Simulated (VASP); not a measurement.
C: single-point calculation

System: C (2 atoms in the cell).
Method: Kohn-Sham DFT of a periodic cell, PBE, VASP PAW PBE potentials, recommended, no spin polarisation (VASP 6.6.1).

The structure derives from an entry of the Crystallography Open Database.

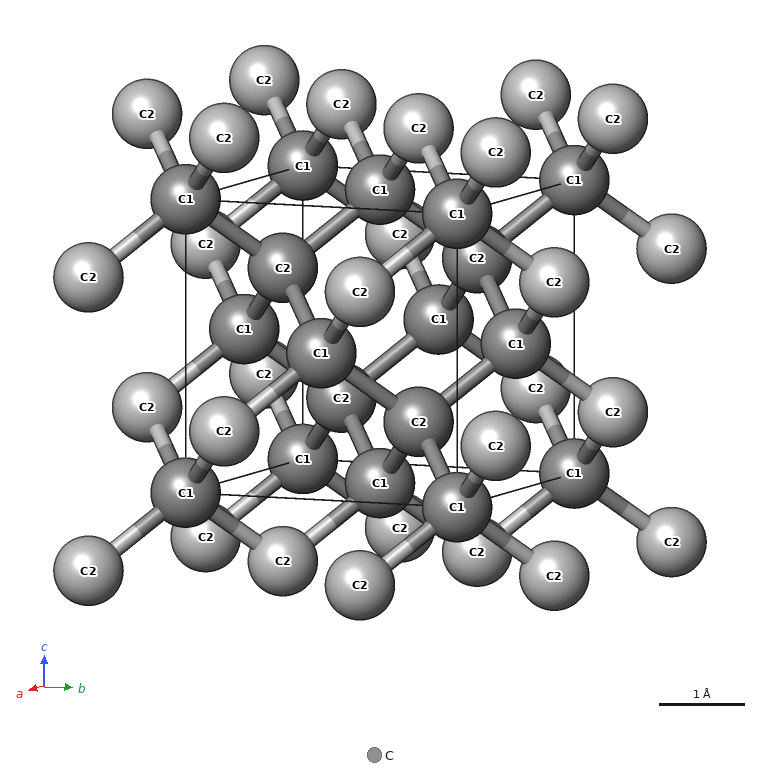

**Figure 1.** The structure (ball-and-stick view of the cell 4 times as large as that of the calculation, set on its symmetry axes, seen slightly off an axis; neighbours outside the cell are drawn fainter; atoms are numbered from 1 in the order of the input). An atom can appear more than once, as a periodic image. Near neighbours in the periodic cell (some may lie outside the picture): C has 4 C at 1.52 Å.

### Summary

```csv
quantity,value
outcome,converged
space group (tolerance 0.01 Å),Fd-3m (227)
electrons treated,8
free energy,−18.1235 eV
gap on the k-point mesh,4.29 eV
pressure,30.10 GPa
largest force (length of the vector),under 0.001 eV/Å
hardware,"1 thread of Intel Xeon @ 2.90GHz (Ice Lake), 360 GiB of memory available, shared host"
wall time,6 s
peak memory,0.11 GiB
```

### Remarks

The cell is under a pressure of 30 GPa at this level, so it is not at its volume of zero pressure.

### INCAR
```
SYSTEM = C
  PREC = Accurate
  ENCUT = 520
  EDIFF = 1E-7
  ISMEAR = 0
  SIGMA = 0.02
  LREAL = .False.
  LASPH = .True.
  NELM = 80
  ALGO = Normal
  ISIF = 2
  LWAVE = .False.
  LCHARG = .False.
  GGA = PE
```

### KPOINTS
```
Automatic mesh
0
Gamma
  10 10 10
  0 0 0
```

### POSCAR
```
C                                       
1.0
    0.0000000000      1.7502419659      1.7502419659
    1.7502419659      0.0000000000      1.7502419659
    1.7502419659      1.7502419659      0.0000000000
  C             
     2
Direct
     0.0000000000000000    0.0000000000000000    0.0000000000000000
     0.2500000000000000    0.2500000000000000    0.2500000000000000
```

Run as:
```bash
cat potpaw_PBE.64/C/POTCAR > POTCAR
mpirun -np 1 vasp_std > vasp.out
```

### OSZICAR
```
N       E                     dE             d eps       ncg     rms          rms(c)
DAV:   1    -0.664978623304E+00   -0.66498E+00   -0.52450E+03   768   0.100E+03
DAV:   2    -0.187786042736E+02   -0.18114E+02   -0.17176E+02  1176   0.112E+02
DAV:   3    -0.188767803349E+02   -0.98176E-01   -0.98176E-01   768   0.110E+01
DAV:   4    -0.188769231081E+02   -0.14277E-03   -0.14277E-03  1136   0.443E-01
DAV:   5    -0.188769231286E+02   -0.20550E-07   -0.20550E-07   752   0.373E-03    0.598E+00
DAV:   6    -0.183119523807E+02    0.56497E+00   -0.43032E-01   784   0.532E+00    0.360E+00
DAV:   7    -0.181221155477E+02    0.18984E+00   -0.46919E-01   880   0.567E+00    0.859E-01
DAV:   8    -0.181234650423E+02   -0.13495E-02   -0.18203E-03   784   0.504E-01    0.502E-02
DAV:   9    -0.181234748342E+02   -0.97919E-05   -0.13558E-04  1064   0.104E-01    0.278E-02
DAV:  10    -0.181234869955E+02   -0.12161E-04   -0.12402E-05   792   0.420E-02    0.683E-03
DAV:  11    -0.181234868408E+02    0.15473E-06   -0.32535E-08   992   0.210E-03    0.129E-03
DAV:  12    -0.181234868321E+02    0.86706E-08   -0.96522E-09   416   0.129E-03
   1 F= -.18123487E+02 E0= -.18123487E+02  d E =-.504037E-51
```

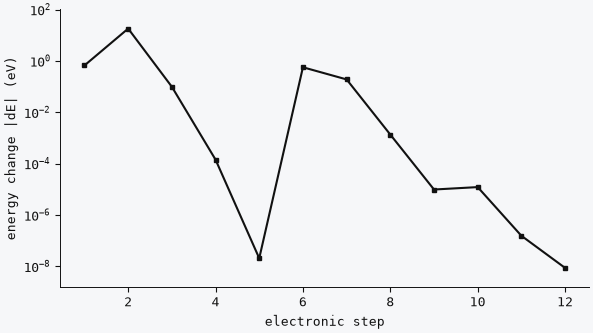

**Figure 2.** Convergence of the self-consistent field: energy change |dE| against the electronic step. It takes 12 electronic steps. The density is held fixed in the first few steps, and dE rises again when its update begins.

### Parts of OUTCAR
```
SYSTEM = C
   PREC = Accurate
   ENCUT = 520
   EDIFF = 1E-7
   ISMEAR = 0
   LREAL = .False.
   LASPH = .True.
   NELM = 80
   ISIF = 2
   GGA = PE

 ion  position               nearest neighbor table
   1  0.000  0.000  0.000-   2 1.52   2 1.52   2 1.52   2 1.52
   2  0.250  0.250  0.250-   1 1.52   1 1.52   1 1.52   1 1.52

  LATTYP: Found a face centered cubic cell.
 ALAT       =     3.5004839318

  Lattice vectors:

 A1 = (   0.0000000000,   1.7502419659,   1.7502419659)
 A2 = (   1.7502419659,   0.0000000000,   1.7502419659)
 A3 = (   1.7502419659,   1.7502419659,   0.0000000000)

Analysis of symmetry for initial positions (statically):
=====================================================================
 Subroutine PRICEL returns:
 Original cell was already a primitive cell.

 Routine SETGRP: Setting up the symmetry group for a
 face centered cubic supercell.

 Subroutine GETGRP returns: Found 48 space group operations
 (whereof 24 operations were pure point group operations)
 out of a pool of 48 trial point group operations.

The static configuration has the point symmetry T_d .
 The point group associated with its full space group is O_h .

Analysis of symmetry for dynamics (positions and initial velocities):
=====================================================================
 Subroutine PRICEL returns:
 Original cell was already a primitive cell.

 Routine SETGRP: Setting up the symmetry group for a
 face centered cubic supercell.

 Subroutine GETGRP returns: Found 48 space group operations
 (whereof 24 operations were pure point group operations)
 out of a pool of 48 trial point group operations.

The dynamic configuration has the point symmetry T_d .
 The point group associated with its full space group is O_h .

 Subroutine INISYM returns: Found 48 space group operations
 (whereof 24 operations are pure point group operations),
 and found     1 'primitive' translations

----------------------------------------------------------------------------------------

                                     Primitive cell

  volume of cell :      10.7232

  direct lattice vectors                    reciprocal lattice vectors
     0.000000000  1.750241966  1.750241966    -0.285674787  0.285674787  0.285674787
     1.750241966  0.000000000  1.750241966     0.285674787 -0.285674787  0.285674787
     1.750241966  1.750241966  0.000000000     0.285674787  0.285674787 -0.285674787

  length of vectors
     2.475215926  2.475215926  2.475215926     0.494803245  0.494803245  0.494803245

  position of ions in fractional coordinates (direct lattice)
     0.000000000  0.000000000  0.000000000
     0.250000000  0.250000000  0.250000000

  ion indices of the primitive-cell ions
   primitive index   ion index
                 1           1
                 2           2

----------------------------------------------------------------------------------------

 KPOINTS: Automatic mesh

Automatic generation of k-mesh.
 Grid dimensions read from file:
 generate k-points for:   10   10   10

 Generating k-lattice:

  Cartesian coordinates                     Fractional coordinates (reciprocal lattice)
    -0.028567479  0.028567479  0.028567479     0.100000000  0.000000000  0.000000000
     0.028567479 -0.028567479  0.028567479     0.000000000  0.100000000  0.000000000
     0.028567479  0.028567479 -0.028567479     0.000000000  0.000000000  0.100000000

  Length of vectors
     0.049480324  0.049480324  0.049480324

  Shift w.r.t. Gamma in fractional coordinates (k-lattice)
     0.000000000  0.000000000  0.000000000

 Subroutine IBZKPT returns following result:
 ===========================================

 Found     47 irreducible k-points:

 Following reciprocal coordinates:
            Coordinates               Weight
  0.000000  0.000000  0.000000      1.000000
  0.100000  0.000000  0.000000      8.000000
  0.200000  0.000000  0.000000      8.000000
  0.300000  0.000000  0.000000      8.000000
  0.400000  0.000000  0.000000      8.000000
  0.500000  0.000000  0.000000      4.000000
  0.100000  0.100000  0.000000      6.000000
  0.200000  0.100000  0.000000     24.000000
  0.300000  0.100000  0.000000     24.000000
  0.400000  0.100000  0.000000     24.000000
  0.500000  0.100000  0.000000     24.000000
 -0.400000  0.100000  0.000000     24.000000
 -0.300000  0.100000  0.000000     24.000000
 -0.200000  0.100000  0.000000     24.000000
 -0.100000  0.100000  0.000000     12.000000
  0.200000  0.200000  0.000000      6.000000
  0.300000  0.200000  0.000000     24.000000
  0.400000  0.200000  0.000000     24.000000
  0.500000  0.200000  0.000000     24.000000
 -0.400000  0.200000  0.000000     24.000000
 -0.300000  0.200000  0.000000     24.000000
 -0.200000  0.200000  0.000000     12.000000
  0.300000  0.300000  0.000000      6.000000
  0.400000  0.300000  0.000000     24.000000
 [... further k-points ...]
   k-points           NKPTS =     47   k-points in BZ     NKDIM =     47   number of bands    NBANDS=      8
   number of dos      NEDOS =    301   number of ions     NIONS =      2
   total plane-waves  NPLWV =   5832
   dimension x,y,z NGX =    18 NGY =   18 NGZ =   18
   dimension x,y,z NGXF=    36 NGYF=   36 NGZF=   36
   ions per type =               2
   NGX,Y,Z   is equivalent  to a cutoff of  12.09, 12.09, 12.09 a.u.
   NGXF,Y,Z  is equivalent  to a cutoff of  24.18, 24.18, 24.18 a.u.
 SYSTEM =  C
   PREC   = accura    normal or accurate (medium, high low for compatibility)
   ISTART =      0    job   : 0-new  1-cont  2-samecut
   ICHARG =      2    charge: 1-file 2-atom 10-const
   ISPIN  =      1    spin polarized calculation?
   LNONCOLLINEAR =      F non collinear calculations
   LSORBIT =      F    spin-orbit coupling
   LASPH  =      T    aspherical Exc in radial PAW
   ENCUT  =  520.0 eV  38.22 Ry    6.18 a.u.   4.60  4.60  4.60*2*pi/ulx,y,z
   NELM   =     80;   NELMIN=  2; NELMDL= -5     # of ELM steps
   EDIFF  = 0.1E-06   stopping-criterion for ELM
   LREAL  =      F    real-space projection
   EDIFFG = 0.1E-05   stopping-criterion for IOM
   NSW    =      0    number of steps for IOM
   IBRION =     -1    ionic relax: 0-MD 1-quasi-New 2-CG
   NFREE  =      0    steps in history (QN), initial steepest desc. (CG)
   ISIF   =      2    stress and relaxation
   ISYM   =      2    0-nonsym 1-usesym 2-fastsym
   POTIM  = 0.5000    time-step for ionic-motion
   TEBEG  =    0.0;   TEEND  =   0.0 temperature during run
   PSTRESS=    0.0 pullay stress
   NELECT =       8.0000    total number of electrons
   NUPDOWN=      -1.0000    fix difference up-down
   EMIN   =  10.00;   EMAX   =-10.00  energy-range for DOS
   EFERMI =   0.00;   METHOD = LEGACY
   ISMEAR =     0;   SIGMA  =   0.02  broadening in eV -4-tet -1-fermi 0-gaus
   EFERMI_NEDOS =   21; number of points for ismear=-14 and -15
   IALGO  =     38    algorithm
   IMIX   =      4    mixing-type and parameters
     AMIX     =   0.40;   BMIX     =  1.00
     AMIX_MAG =   1.60;   BMIX_MAG =  1.00
  volume/ion in A,a.u.               =       5.36        36.18
  Fermi-wavevector in a.u.,A,eV,Ry     =   1.484784  2.805836 29.995197  2.204585
  Thomas-Fermi vector in A             =   2.598278
   LORBIT       =      0    0 simple, 1 ext, 2 COOP (PROOUT), +10 PAW based schemes
   GGA     = PE    functional components
   LHFCALC =     F    Hartree Fock is set to
   AEXX    =    0.0000 exact exchange contribution
   IVDW    =     0    specifies the selected vdW correction
   LEPSILON=     F    determine dielectric tensor
   LRPA    =     F    only Hartree local field effects (RPA)
 non-spin polarized calculation
 Gauss-broadening in eV      SIGMA  =   0.02
  energy-cutoff  :      520.00
  volume of cell :       10.72
 maximum number of plane-waves:       302
   NGX =  9   NGY =  9   NGZ =  9

 number of electron       8.0000001 magnetization

 Free energy of the ion-electron system (eV)
  ---------------------------------------------------
  ext. energy  EPLUGINS =         0.00000000
  ---------------------------------------------------
  free energy    TOTEN  =       -18.12348683 eV

  energy without entropy =      -18.12348683  energy(sigma->0) =      -18.12348683

 E-fermi :  10.7688     XC(G=0): -13.5352     alpha+bet :-18.6928

 val. band max:       10.5611651049   @ k =   0.0000   0.0000   0.0000
 cond. band min:      14.8516376079   @ k =   0.4000   0.4000   0.0000
 fundamental gap:      4.2904725031
 Fermi energy:        10.7688405413

 k-point     1 :       0.0000    0.0000    0.0000
  band No.  band energies     occupation
      1     -11.6872      2.00000
      2      10.5612      2.00000
      3      10.5612      2.00000
      4      10.5612      2.00000
      5      16.3068      0.00000
      6      16.3068      0.00000
      7      16.3068      0.00000
      8      25.2067      0.00000

 k-point     2 :       0.1000    0.0000    0.0000
  band No.  band energies     occupation
      1     -11.3997      2.00000
      2       8.8087      2.00000
      3      10.0862      2.00000
      4      10.0862      2.00000
      5      16.9302      0.00000
      6      16.9302      0.00000
      7      17.3443      0.00000
      8      25.3792      0.00000

 k-point     3 :       0.2000    0.0000    0.0000
  band No.  band energies     occupation
      1     -10.5415      2.00000
      2       5.4741      2.00000
      3       9.1611      2.00000
      4       9.1611      2.00000
      5      18.1196      0.00000
      6      18.1196      0.00000
      7      18.7339      0.00000
      8      25.8443      0.00000

 k-point     4 :       0.3000    0.0000    0.0000
  band No.  band energies     occupation
      1      -9.1309      2.00000
      2       1.9406      2.00000
      3       8.3311      2.00000
      4       8.3311      2.00000
      5      18.9599      0.00000
      6      18.9599      0.00000
      7      19.6064      0.00000
      8      26.3851      0.00000

 k-point     5 :       0.4000    0.0000    0.0000
  band No.  band energies     occupation
      1      -7.2313      2.00000
      2      -1.3292      2.00000
      3       7.7955      2.00000
      4       7.7955      2.00000
      5      19.2307      0.00000
      6      19.2307      0.00000
      7      20.0503      0.00000
      8      26.7028      0.00000

 [... the levels of 18 k-points are left out ...]

 k-point    24 :       0.4000    0.3000    0.0000
  band No.  band energies     occupation
      1      -6.9101      2.00000
      2       2.2918      2.00000
      3       4.2567      2.00000
      4       4.9030      2.00000
      5      15.5042      0.00000
      6      18.7916      0.00000
      7      25.3062      0.00000
      8      25.4176      0.00000

 [... further k-points ...]

------------------------ aborting loop because EDIFF is reached ----------------------------------------

  FORCE on cell =-STRESS in cart. coord.  units (eV):
  Direction    XX          YY          ZZ          XY          YZ          ZX
  --------------------------------------------------------------------------------------
  -------------------------------------------------------------------------------------
  Total        2.0146747      2.0146747      2.0146747      0.0000000      0.0000000     -0.0000000
  in kB      301.0171446    301.0171446    301.0171446      0.0000000      0.0000000     -0.0000000
  external PRESSURE =     301.0171446 kB  Pullay stress =       0.0000000 kB

 VOLUME and BASIS-vectors are now :
 -----------------------------------------------------------------------------
  energy-cutoff  :      520.00
  volume of cell :       10.72
      direct lattice vectors                 reciprocal lattice vectors
     0.000000000  1.750241966  1.750241966    -0.285674787  0.285674787  0.285674787
     1.750241966  0.000000000  1.750241966     0.285674787 -0.285674787  0.285674787
     1.750241966  1.750241966  0.000000000     0.285674787  0.285674787 -0.285674787

 POSITION                                       TOTAL-FORCE (eV/Angst)
 -----------------------------------------------------------------------------------
      0.00000      0.00000      0.00000        -0.000000     -0.000000     -0.000000
      0.87512      0.87512      0.87512         0.000000      0.000000      0.000000
 -----------------------------------------------------------------------------------
    total drift:                               -0.000000     -0.000000     -0.000000

  FREE ENERGIE OF THE ION-ELECTRON SYSTEM (eV)
  ---------------------------------------------------
  free  energy   TOTEN  =       -18.1234868321 eV

  energy  without entropy=      -18.1234868321  energy(sigma->0) =      -18.12348683
```

### CONTCAR
```
C
   1.00000000000000
     0.0000000000000000    1.7502419658999999    1.7502419658999999
     1.7502419658999999    0.0000000000000000    1.7502419658999999
     1.7502419658999999    1.7502419658999999    0.0000000000000000
  C
     2
Direct
     0.0000000000000000    0.0000000000000000    0.0000000000000000
     0.2500000000000000    0.2500000000000000    0.2500000000000000

  0.00000000E+00  0.00000000E+00  0.00000000E+00
  0.00000000E+00  0.00000000E+00  0.00000000E+00
```
